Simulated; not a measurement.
**Energy of Mo along a shift of atoms along one path**

System: Mo (I4mm, 8 atoms in the cell).
Method: DFT PBEsol, scalar-relativistic, plane waves, PAW, no spin polarisation.

The 9 runs differ only in the geometry, by a shift of atoms along one path in a fixed cell. The shift s is measured from run 5: Mo1 moves along the Cartesian direction (1.00, 0.00, 0.00). The structure derives from an entry of the Crystallography Open Database.

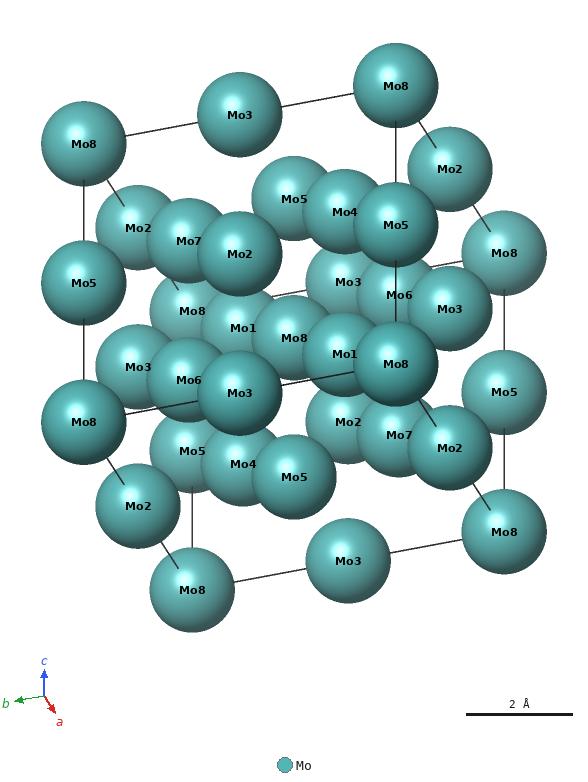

Figure 1. The structure of run 5 (spheres-only view of the cell 2 times as large as that of the calculation, set on its symmetry axes, seen at an oblique angle; atoms are numbered from 1 in the order of the input). An atom can appear more than once, as a periodic image.

**Input of run 5**
```yaml
crystal:
  lattice:
    - [-3.142, -3.142, 3.142]
    - [-3.142, 3.142, -3.142]
    - [3.142, -3.142, -3.142]
  atoms:
    - { symbol: Mo, position: [0.4872692553, 0.4872692553, 0.5] }
    - { symbol: Mo, position: [0.0, 0.5, 0.5] }
    - { symbol: Mo, position: [0.5, 0.0, 0.5] }
    - { symbol: Mo, position: [0.0, 0.0, 0.5] }
    - { symbol: Mo, position: [0.5, 0.5, 0.0] }
    - { symbol: Mo, position: [0.0, 0.5, 0.0] }
    - { symbol: Mo, position: [0.5, 0.0, 0.0] }
    - { symbol: Mo, position: [0.0, 0.0, 0.0] }
basis:
  ecutwfc: 420
kpoints:
  mp_grid: { grid: [12, 12, 12] }
hamiltonian:
  xc: pbesol
scf:
  occupations: { method: gaussian, width: 0.15 }
output:
  forces: true
  stress: true
  eigenvalues: true
```

Command:
```bash
dft run input.yaml --threads 2 --pin off --max-ram 5120MiB --backend cpu --events-out ev --progress --plain --runs-dir out
```

Run 3 differs from it as follows:
```diff
-    - { symbol: Mo, position: [0.4872692553, 0.4872692553, 0.5] }
+    - { symbol: Mo, position: [0.5063653724, 0.5063653724, 0.5] }
```

**Results, with one run withheld**

| run | shift s of Mo1 (Å) | free energy per atom, from the lowest run given (meV) | pressure (GPa) | force along the path (eV/Å) |
| --- | --- | --- | --- | --- |
| 1 | −0.2800 | 28.71 | −2.13 | 2.559 |
| 2 | −0.2000 | 8.44 | −2.82 | 1.506 |
| 3 | −0.1200 | ? | ? | ? |
| 4 | −0.0200 | 0.00 | −3.11 | −0.747 |
| 5 | 0.0000 | 2.18 | −3.04 | −0.998 |
| 6 | 0.0200 | 4.99 | −2.94 | −1.251 |
| 7 | 0.0600 | 12.52 | −2.68 | −1.764 |
| 8 | 0.0800 | 17.26 | −2.52 | −2.025 |
| 9 | 0.1000 | 22.65 | −2.34 | −2.290 |

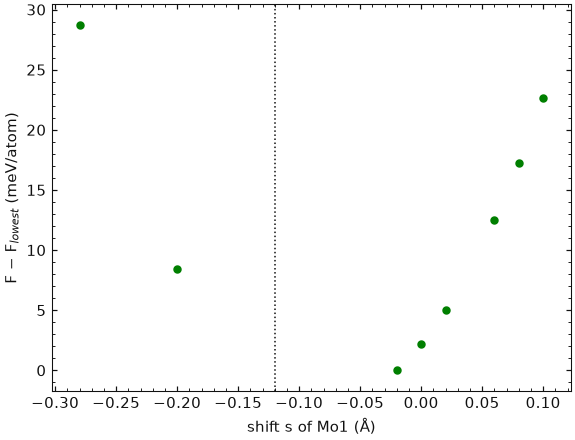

Figure 2. Free energy per atom of the runs given; the dotted line marks run 3.

Estimate the energy of run 3 from the others.

A cubic polynomial in the coordinate, fitted to the 8 runs given, misses them by at most 0.04 meV per atom. With x = s + 0.0300, it reads F = −0.90586 + 78.988 x + 786.09 x² − 14.478 x³ (meV per atom). At run 3 it gives −1.64 meV per atom, and the run itself gives −1.55. The slope of the fit gives a force −dF/ds of 0.503 eV/Å along the path (summed over the atoms that move), and the printed forces give 0.497 eV/Å. The fit has its minimum at s = −0.0802 Å.

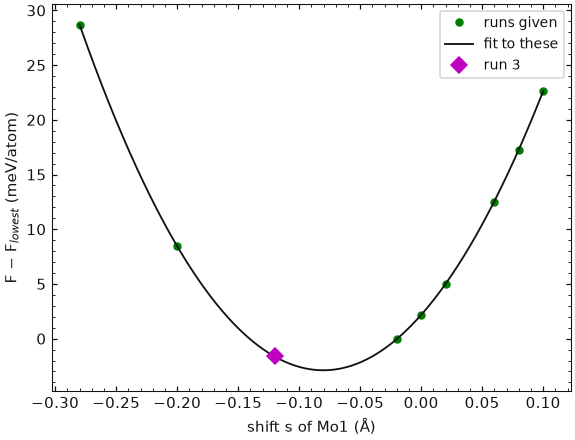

Figure 3. The fit and the withheld run.

**Output, shortened to warnings, some set-up lines, iterations and results (run 3)**
```
Basis set: ecut = 420 eV, 2491 PW (Γ), exchange–correlation on 80×80×80 points (8 copies of the dense FFT grid, shifted against one another)
Symmetry: 8 space group operations
k-points: 163 of 1728 (time reversal used)
Initial density: superposition of atomic densities (neutral atoms: chi_scale 0, normalization atom), corrected by the library's trained network
[...]
SCF iter   1: F=—  HF=-39179.772164 eV  |F-HF|=—  |Δ(HF+E_count)|=         —  Δρ=6.20e-3  dr2=3.28e-2  ethr=1.77e-3  ⟨swp⟩=4.3  Hψ=35137  notcnv=0
SCF iter   2: F=—  HF=-39179.765826 eV  |F-HF|=—  |Δ(HF+E_count)|=   6.34e-3  Δρ=3.33e-3  dr2=8.91e-3  ethr=2.93e-5  ⟨swp⟩=2.4  Hψ=19331  notcnv=0
SCF iter   3: F=—  HF=-39179.762828 eV  |F-HF|=—  |Δ(HF+E_count)|=   3.00e-3  Δρ=3.38e-4  dr2=8.38e-5  ethr=7.96e-6  ⟨swp⟩=2.0  Hψ=14339  notcnv=0
SCF iter   4: F=—  HF=-39179.762819 eV  |F-HF|=—  |Δ(HF+E_count)|=   8.07e-6  Δρ=5.83e-5  dr2=2.17e-6  ethr=7.48e-8  ⟨swp⟩=2.7  Hψ=18317  notcnv=0
SCF iter   5: F=-39179.762819 eV  HF=-39179.762819 eV  |F-HF|=1.64e-9  |Δ(HF+E_count)|=   7.95e-9  Δρ=7.82e-6  dr2=2.11e-8  ethr=1.94e-9  ⟨swp⟩=1.0  Hψ=10630  notcnv=0
SCF iter   6: F=-39179.762819 eV  HF=-39179.762819 eV  |F-HF|=1.46e-10  |Δ(HF+E_count)|=   7.95e-9  Δρ=1.36e-6  dr2=5.74e-10  ethr=1.88e-11  ⟨swp⟩=4.7  Hψ=36500  notcnv=0
SCF 1 converged in 6 iterations: F = -39179.762819 eV  dr2 = 5.74e-10
SCF converged after 6 iterations
Free energy (F): -39179.762819 eV
Harris-Foulkes:  -39179.762819 eV  (|F-HF|=1.46e-10)
Internal energy: -39179.703388 eV  (E = F + TS)
E sigma→0 (E₀):  -39179.733104 eV
Entropy (-TS):   -0.059432 eV (-7.429 meV/atom)
Fermi energy:    21.197593 eV
--- Per-component energies (eV) ---
  E_band       = -429.769453
  E_kinetic    = 3528.596757
  E_local      = -6235.655199  (includes V_loc(G=0)·N_el)
  E_nonlocal   = 1155.803783
  E_hartree    = 2055.674913
  E_xc         = -1460.217808
  E_vxc        = -1829.073324  (∫ρ·V_xc dr)
  E_paw        = -25150.213829  (= ΣΔE_a)
  E_vpaw       = -1160.791912  (= ΣTr[D̂ρ^β])
  E_aug_tail   = 0.000289  (compensation charges beyond the density's cutoff)
  E_ewald      = -13075.366688
  E_core_change = 1.674395  (= ΣΔE_core)
  E_smearing   = -0.059432  (= −TS)
  E_closure    = 0.000000  (closes the sum)
  Σ components = -39179.762819   (vs F -39179.762819, Δ=0.00e0)
--- Forces (eV/Å), atoms counted from 1 ---
  atom   1  Mo     0.49681414     0.00000000    -0.00000000
  atom   2  Mo    -0.04413421    -0.05577798     0.05577798
  atom   3  Mo    -0.04413421     0.05577798    -0.05577798
  atom   4  Mo    -0.25325923    -0.00000000    -0.00000000
  atom   5  Mo    -0.04413421     0.05577798     0.05577798
  atom   6  Mo    -0.03350903    -0.00000000    -0.00000000
  atom   7  Mo    -0.03350903     0.00000000    -0.00000000
  atom   8  Mo    -0.04413421    -0.05577798    -0.05577798
  max |Σ_I F_I| component: 1.08e-8 eV/Å
--- Stress (GPa, compression-positive) ---
       -3.118870       0.000000       0.000000
        0.000000      -3.187319      -0.000000
        0.000000      -0.000000      -3.187319
  P = ⅓ Tr σ = -3.1645 GPa (-31.645 kbar)
```

Run times: 9 timed runs behind this (PBEsol single point; inputs of 8 atoms) took 12 to 16 s of wall time each (median 13 s), on 2 threads of AMD EPYC 9R45 (Zen 5). The hosts were shared, and the program was a development build.
